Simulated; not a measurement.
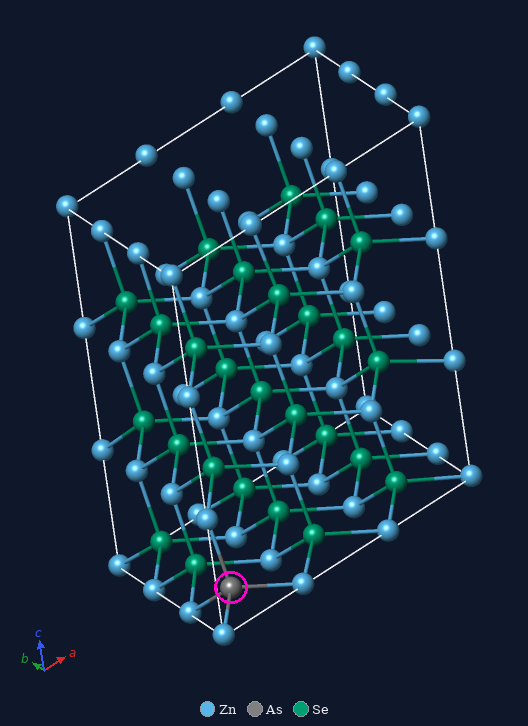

Structure drawing (ball-and-stick), viewed slightly off an axis. Lines trace the edges of the simulation cell.

Bond cut-offs: As–Zn up to 2.97 Å, Se–Zn up to 3.09 Å (cut-off distances).

The composition is Zn₂₇AsSe₂₆.

Question: Give the coordination environment of Se.

Answer: Each Se has four Zn in a tetrahedral arrangement.

Question: What element is marked by the ring, and how is it coordinated?

Answer: It is the only arsenic atom in the cell, bonded to four Zn in a tetrahedral arrangement.

Question: What extended units do the bonds make?

Answer: The bonds build a three-dimensional framework.

The structure comes from a structure as deposited in the Crystallography Open Database, repeated into a supercell with a point defect put in. The atoms were relaxed in a fixed cell with the program, DFT, PBE, plane-wave PAW, scalar-relativistic, frozen cores.

The run behind this (54 atoms in its input) took 3.4 min of wall time on 4 threads of Intel Xeon 6975P-C (Granite Rapids), with a peak memory of 5.6 GiB. The host was shared, and the program was a development build.
